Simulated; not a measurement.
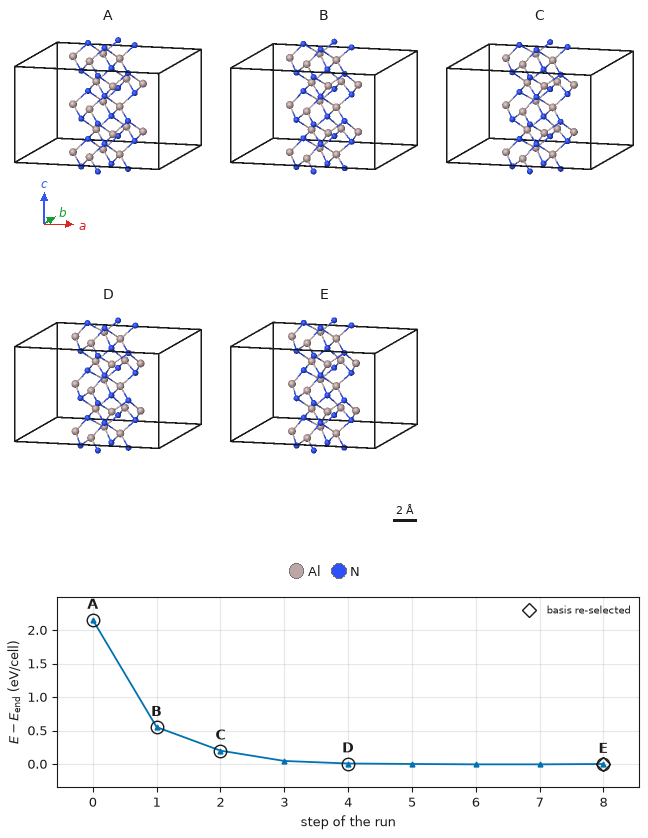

Frames of a relaxation of a wire of composition AlN, marked on the history of the run. A ball-and-stick model of the 2 repeat of the cell, with the vacuum cut short (origin shifted), seen slightly off an axis.

Case: wire along [0 0 1], 16 atoms a period.

Theory: DFT PBE, scalar-relativistic, plane waves, PAW. (plane-wave cutoff 420 eV; k-point mesh 1 × 1 × 8; occupations gaussian; smearing width 0.05 eV; collinear spin; cell relaxed at fixed a, b, alpha, beta, gamma; force threshold 0.02 eV/Å; at most 45 steps)

Describe the path.

The largest moves relative to the centre of the atoms, 0.28 Å, are those of Al atoms. By element the largest moves are Al 0.28 Å, N 0.07 Å. Along the periodic axis the drawn cell goes c 8.806 → 8.712 Å (−1.1 %). Some distances before and after: Al–N 1.907 → 1.766 Å, Al–N 1.907 → 1.937 Å, Al–N 1.907 → 1.877 Å, Al–N 1.907 → 1.915 Å. Bond angles that change, for instance: N–Al–N 109.5° → 128.2°, Al–N–Al 109.5° → 97.8°, N–Al–N 109.5° → 117.7°. Over 7 accepted moves (8 points after the start) the energy falls by 2.152 eV per cell of the calculation. Largest force component: 2.3 eV/Å at the start, 0.0069 eV/Å at the end. The SCF was repeated once at an unchanged geometry on a basis and grid sized afresh for the cell, which shifted the energy by 5.3 meV per cell of the calculation at most. The program noted that the starting moments weren't kept. Cost: 5.3 min on 4 threads of AMD EPYC 7R43 64-Core Processor (Zen 3), with other jobs on the host, peak memory 1.8 GiB. Energy changes below include the shifts from bases selected anew. From step 0 to 1: Al atoms move most (0.19 Å), energy −1.601 eV per cell of the calculation. From step 1 to 2: N atoms move most (0.09 Å), energy −0.352 eV per cell of the calculation. From step 2 to 4: Al atoms move most (0.13 Å), energy −0.192 eV per cell of the calculation. From step 4 to 8: Al atoms move most (0.06 Å), energy −7.2 meV per cell of the calculation.

| step | E − E(0), meV/atom | largest force component, eV/Å | note |
| --- | --- | --- | --- |
| 0 | 0.00 | 2.2851 |  |
| 1 | -100.08 | 1.4556 |  |
| 2 | -122.05 | 0.8984 |  |
| 3 | -131.69 | 0.2809 |  |
| 4 | -134.07 | 0.2092 |  |
| 5 | -134.50 | 0.1524 |  |
| 6 | -134.86 | 0.0284 |  |
| 7 | -134.85 | 0.0069 |  |
| 8 | -134.52 | 0.0069 | same geometry, new basis |
